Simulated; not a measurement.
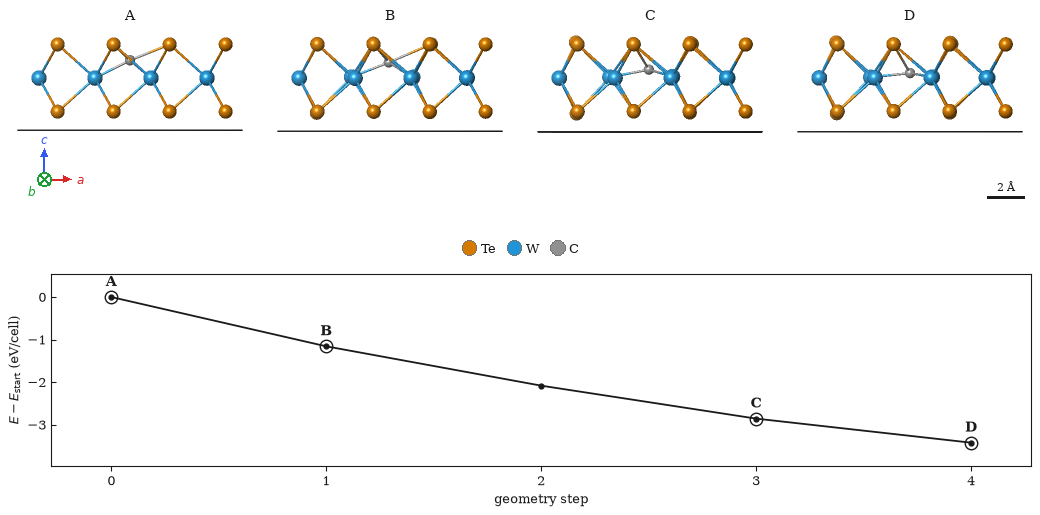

Frames of a relaxation of a defect cell of composition Te₃₂W₁₆C, marked on the history of the run. The picture is a ball-and-stick view of the cell of the calculation, outlined in the plane, without the vacuum (origin shifted), seen along the b axis.

Case: C interstitial, charge +0, atoms relaxed at the host's cell.

Level of theory: DFT PBE+D3(BJ), scalar-relativistic, plane waves, PAW. Set-up: plane-wave cutoff 420 eV; k-point mesh 2 × 2 × 2; occupations gaussian; smearing width 0.01 eV; no spin polarisation; atoms relaxed in a fixed cell; force threshold 0.025 eV/Å; at most 45 steps.

### What happens along the run?

The run was cut off at its time limit before it had confirmed the relaxation, so the last structure need not be the relaxed one. The largest move relative to the layer's centre is that of the C atom, 0.69 Å along the normal (−c). Largest moves by element: C 0.69 Å, W 0.23 Å, Te 0.14 Å. The cell stays as it was. Near-neighbour distances that change, for instance: C–Te 3.412 → 2.831 Å, C–Te 3.523 → 2.981 Å, C–Te 2.318 → 2.741 Å, C–Te 2.146 → 2.532 Å. Among the angles between lasting bonds that change: Te–C–W 174.2° → 146.8°, Te–C–Te 109.7° → 88.6°, W–C–W 104.6° → 121.8°. After 4 geometry steps the energy has fallen by 3.419 eV per cell of the calculation. The largest force component goes from 2.5 to 1.7 eV/Å. From step 0 to 1: a W atom moves most (0.19 Å), energy −1.157 eV per cell of the calculation. From step 1 to 3: the C atom moves most (0.39 Å), energy −1.697 eV per cell of the calculation. From step 3 to 4: the C atom moves most (0.20 Å), energy −0.565 eV per cell of the calculation.

```
step  E − E(0), meV/atom  largest force component, eV/Å
   0                0.00                         2.5141
   1              -23.62                         3.5646
   2              -42.46                         3.6515
   3              -58.26                         2.7022
   4              -69.78                         1.6975
```

Cost: the PBE+D3(BJ) relaxation behind this (49 atoms in its input) was stopped at its time limit after 13 min of wall time on 4 threads of AMD EPYC 9R45 (Zen 5), with a peak memory of 8.5 GiB. Launch command: `dft run input.yaml --threads 4 --pin off --max-ram 10240MiB --backend cpu --events-out ev --progress --plain --runs-dir out`. The machine was shared, so the time is rough. The program was a development build.
